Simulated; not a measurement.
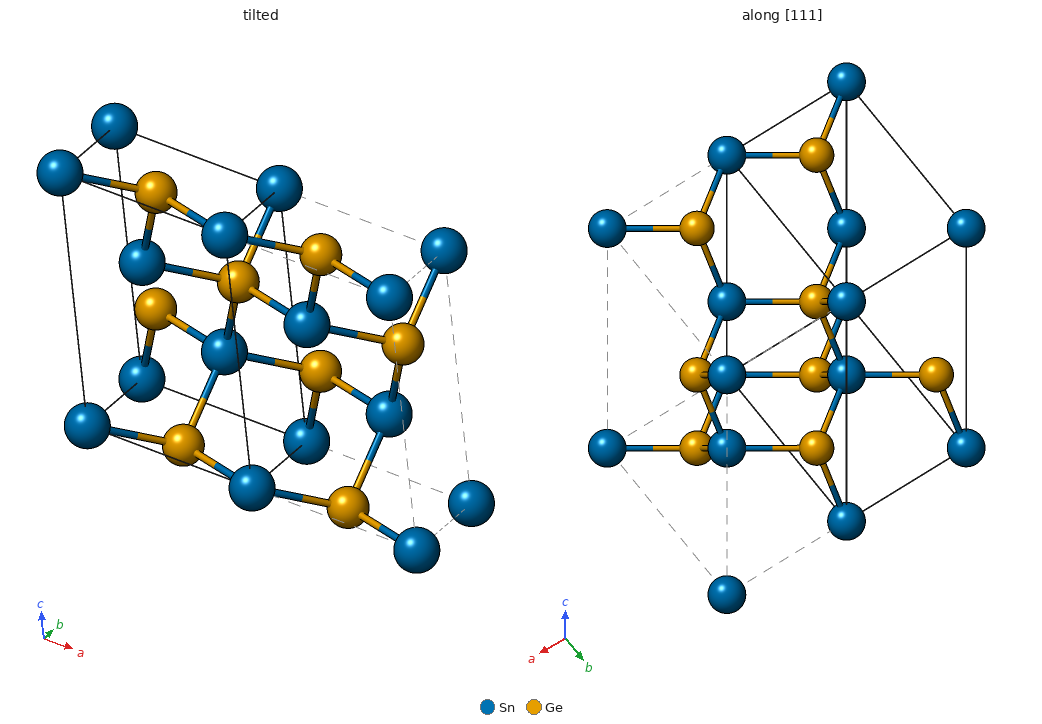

Crystal structure, ball-and-stick style, seen slightly off an axis and along [111]. Shown are 2×1×1 repeats of the unit cell, one of them outlined in solid lines.

Summary of the structure:

It has the composition SnGe. Within 0.01 Å the space group is F-43m (No. 216), face-centred cubic: zinc blende (sphalerite type). It has 6 atoms to the cell (3 Sn, 3 Ge). Sn bonds to four Ge in a tetrahedral arrangement. Each Ge has four Sn in a tetrahedral arrangement. The bonds build a three-dimensional framework.

Starting structure: a structure listed in the Materials Project, with elements exchanged, so it need not be a known form of the compound. It is drawn as it came out of a relaxation with DFT PBE, scalar-relativistic, plane waves, PAW.

The PBE cell relaxation behind this (6 atoms in its input) took 1.7 min of wall time on one thread of Intel Xeon 6975P-C (Granite Rapids), with a peak memory of 0.87 GiB. The host was shared, and the program was a development build.
